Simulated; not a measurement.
# Geometry relaxation, with input and output: AlP (part 2 of 2)

Continued. System: AlP (2 atoms in the cell). Method: DFT, PBE, plane waves, PAW, no spin polarisation; cutoff 420 eV, 8×8×8 k-mesh, Fermi–Dirac smearing of 0.02 eV. The structure derives from an entry of the Crystallography Open Database.

Geometry of the input (Å; fractional positions):
```
0.0000  2.7255  2.7255
2.7255  0.0000  2.7255
2.7255  2.7255  0.0000
Al 0.0000  0.0000  0.0000
P  0.2500  0.2500  0.2500
```

```
basis re-selected at this cell: Δ(F+E_penalty+E_count) = -2.936e-4 eV, ΔP = +0.013 GPa vs the last step (what re-selecting the basis moved, of the pressure what is left beyond the Pulay correction that the steps carried, after the strain that the cell walked since its last selection, with what the two solves' SCF thresholds leave and, on support functions, any second-order correction that the steps lacked; it is no measure of the basis error at this ecutwfc). This SCF's stress stands 4.39e-2 GPa from its target on what of the cell is left free (relax.cell.stress_tol is 5.00e-2 GPa) and its largest allowed force component is 3.35e-17 eV/Å (relax.f_tol is 5.00e-3 eV/Å): within both
SCF converged after 5 iterations
Free energy (F): -1294.443299 eV
Harris-Foulkes:  -1294.443299 eV  (|F-HF|=1.00e-11)
Internal energy: -1294.443299 eV  (E = F + TS)
E sigma→0 (E₀):  -1294.443299 eV
Fermi energy:    5.616816 eV
--- Per-component energies (eV) ---
  E_band       = 3.373886
  E_kinetic    = 93.127262
  E_local      = -84.095705  (includes V_loc(G=0)·N_el)
  E_nonlocal   = 44.434850
  E_hartree    = 25.455955
  E_xc         = -101.261567
  E_vxc        = -89.700649  (∫ρ·V_xc dr)
  E_paw        = -1036.838561  (= ΣΔE_a)
  E_vpaw       = -11.303790  (= ΣTr[D̂ρ^β])
  E_aug_tail   = 0.000001  (compensation charges beyond the density's cutoff)
  E_ewald      = -235.265534
  E_smearing   = -0.000000  (= −TS)
  E_closure    = 0.000000  (closes the sum)
  Σ components = -1294.443299   (vs F -1294.443299, Δ=0.00e0)
--- Forces (eV/Å), atoms counted from 1 ---
  atom   1  Al     0.00000000    -0.00000000    -0.00000000
  atom   2  P     -0.00000000    -0.00000000     0.00000000
  max |Σ_I F_I| component: 3.47e-17 eV/Å
--- Stress (GPa, compression-positive) ---
        0.043868      -0.000000      -0.000000
        0.000000       0.043868       0.000000
        0.000000       0.000000       0.043868
  P = ⅓ Tr σ = 0.0439 GPa (0.439 kbar)
--- Band table (eV; the first three rows and the last of 29) ---
  k-point 0: bands = ["-6.5537", "4.8012", "4.8012", "4.8012", "7.8908", "9.3284", "9.3284", "9.3284"]
  k-point 1: bands = ["-6.3865", "3.5876", "4.6571", "4.6571", "8.3641", "9.6041", "9.6041", "9.7917"]
  k-point 2: bands = ["-5.9170", "1.6764", "4.3697", "4.3697", "8.0282", "9.9116", "9.9116", "11.5725"]
  k-point 28: bands = ["-4.2564", "-0.0481", "1.7288", "2.0766", "9.1177", "10.6137", "10.9232", "11.0936"]
--- Relaxed structure (3 steps of the walk, 3 accepted, 1 SCFs on fresh bases) ---
  F+E_penalty+E_count = -1294.44329872 eV   max|allowed force component| = 3.354e-17 eV/Å   (the final SCF, on the basis selected at the relaxed cell)
  cell:  # Å, volume = 41.7482 Å³
    - [3.10817694006631e-33, 2.753400560356656, 2.753400560356656]
    - [2.753400560356656, 3.8215290246716924e-33, 2.753400560356656]
    - [2.753400560356656, 2.753400560356656, 2.1400562538161475e-33]
  atoms:
    - { symbol: Al, position: [-5.770841269184527e-34, 8.597375768376947e-34, 6.0063858107838964e-34] }
    - { symbol: P, position: [0.25, 0.25, 0.25] }
```

### File rho_z.tsv
```
# z_ang	rho[e/angstrom^3]
# format = dft-planar-average/11
# lattice	0.000000000	2.753400560	2.753400560
# lattice	2.753400560	0.000000000	2.753400560
# lattice	2.753400560	2.753400560	0.000000000
# sites	2
# site	13	0.000000000	0.000000000	0.000000000
# site	15	1.376700280	1.376700280	1.376700280
0.000000	2.192014e-1
0.144218	2.533169e-1
0.288437	2.822085e-1
0.432655	3.011707e-1
0.576874	3.082867e-1
0.721092	3.048642e-1
0.865310	2.939426e-1
1.009529	2.789353e-1
1.153747	2.631336e-1
1.297965	2.486431e-1
1.442184	2.349307e-1
1.586402	2.193376e-1
1.730621	1.998211e-1
1.874839	1.771210e-1
2.019057	1.541865e-1
2.163276	1.339434e-1
2.307494	1.179524e-1
2.451713	1.065326e-1
2.595931	9.930058e-2
2.740149	9.564829e-2
2.884368	9.507981e-2
3.028586	9.746529e-2
3.172804	1.033868e-1
3.317023	1.141528e-1
3.461241	1.311559e-1
3.605460	1.550324e-1
3.749678	1.851206e-1
```

### File v_z.tsv
```
# z_ang	v_es[eV]	v_tot[eV]
# format = dft-planar-average/11
# xc	pbe
# density_cutoff_ev	1680
# datasets	Al=:simpson_from_first_knot:soft	P=:simpson_from_first_knot:soft
# lattice	0.000000000	2.753400560	2.753400560
# lattice	2.753400560	0.000000000	2.753400560
# lattice	2.753400560	2.753400560	0.000000000
# sites	2
# site	13	0.000000000	0.000000000	0.000000000
# site	15	1.376700280	1.376700280	1.376700280
0.000000	9.742233e-1	-9.499385e0
0.144218	-1.311565e-1	-1.093848e1
0.288437	-1.517708e0	-1.252773e1
0.432655	-2.937338e0	-1.402310e1
0.576874	-4.060896e0	-1.512363e1
0.721092	-4.620091e0	-1.559983e1
0.865310	-4.513685e0	-1.537571e1
1.009529	-3.821460e0	-1.450218e1
1.153747	-2.698418e0	-1.308385e1
1.297965	-1.248922e0	-1.123089e1
1.442184	4.839034e-1	-9.039396e0
1.586402	2.395848e0	-6.673856e0
1.730621	4.260627e0	-4.372173e0
1.874839	5.813856e0	-2.382783e0
2.019057	6.887381e0	-9.056852e-1
2.163276	7.492651e0	4.468290e-2
2.307494	7.747126e0	5.718090e-1
2.451713	7.713531e0	7.080859e-1
2.595931	7.405667e0	4.738861e-1
2.740149	6.815613e0	-1.447508e-1
2.884368	5.965024e0	-1.120016e0
3.028586	4.983665e0	-2.277104e0
3.172804	4.061597e0	-3.514576e0
3.317023	3.324923e0	-4.800594e0
3.461241	2.764871e0	-6.023738e0
3.605460	2.277215e0	-7.153201e0
3.749678	1.735556e0	-8.271984e0
```

### Trajectory as extended XYZ (Å, eV, eV/Å), 4 frames, from step=1 to step=4
```
2
Lattice="0.0000 2.7255 2.7255 2.7255 0.0000 2.7255 2.7255 2.7255 0.0000" Properties=species:S:1:pos:R:3:forces:R:3 step=1 energy=-1294.43265 pressure_GPa=2.74
Al    0.0000    0.0000    0.0000    0.0000   0.0000   0.0000
P     1.3627    1.3627    1.3627    0.0000   0.0000   0.0000
2
Lattice="0.0000 2.7463 2.7463 2.7463 0.0000 2.7463 2.7463 2.7463 0.0000" Properties=species:S:1:pos:R:3:forces:R:3 step=2 energy=-1294.44235 pressure_GPa=0.69
Al    0.0000    0.0000    0.0000    0.0000   0.0000   0.0000
P     1.3731    1.3731    1.3731    0.0000   0.0000   0.0000
2
Lattice="0.0000 2.7534 2.7534 2.7534 0.0000 2.7534 2.7534 2.7534 0.0000" Properties=species:S:1:pos:R:3:forces:R:3 step=3 energy=-1294.44301 pressure_GPa=0.03
Al    0.0000    0.0000    0.0000    0.0000   0.0000   0.0000
P     1.3767    1.3767    1.3767    0.0000   0.0000   0.0000
2
Lattice="0.0000 2.7534 2.7534 2.7534 0.0000 2.7534 2.7534 2.7534 0.0000" Properties=species:S:1:pos:R:3:forces:R:3 step=4 energy=-1294.44330 pressure_GPa=0.04
Al    0.0000    0.0000    0.0000    0.0000   0.0000   0.0000
P     1.3767    1.3767    1.3767    0.0000   0.0000   0.0000
```

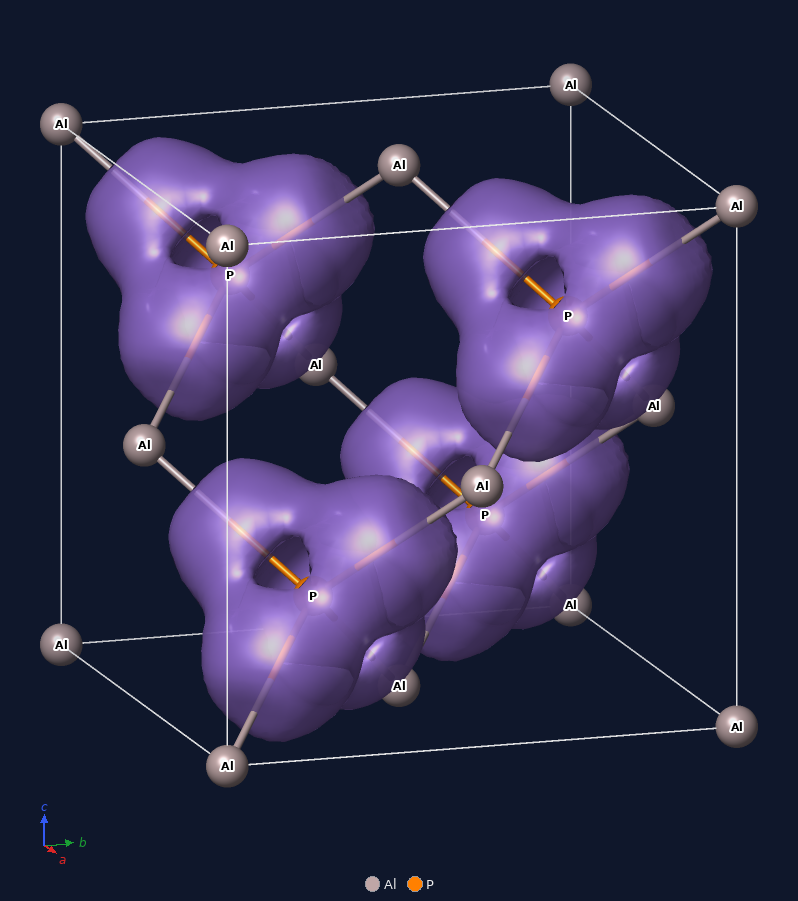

Isosurface of the electron localisation function at 0.75 (purple), seen slightly off an axis. Core shells and regions of very low density are left out. Sticks mark near contacts. The outline is the cell set on symmetry axes. The plotted fields are those of the smooth pseudo-waves, so they aren't physical inside the PAW spheres.

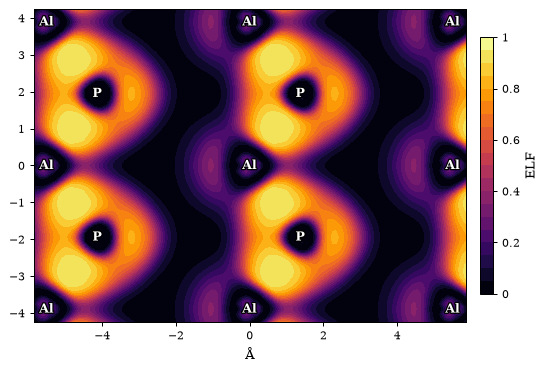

ELF on the (101) plane of the conventional cell. The section cuts through Al and P sites.

### Results in brief

- outcome: converged
- space group (tolerance 0.01 Å): F-43m (216)
- electrons treated: 8
- free energy: −1294.4433 eV
- Fermi energy: 5.617 eV
- gap on the k-point mesh: 1.63 eV
- pressure: 0.04 GPa
- final volume: 41.75 Å³
- largest force (length of the vector) at the end: under 0.001 eV/Å
- final cell: a = 3.894 Å, b = 3.894 Å, c = 3.894 Å, α = 60.00°, β = 60.00°, γ = 60.00°
- hardware: 2 threads of an Arm (aarch64) CPU, shared host
- wall time: 4 s (CPU time 7.6 s)
- peak memory: 0.3 GiB
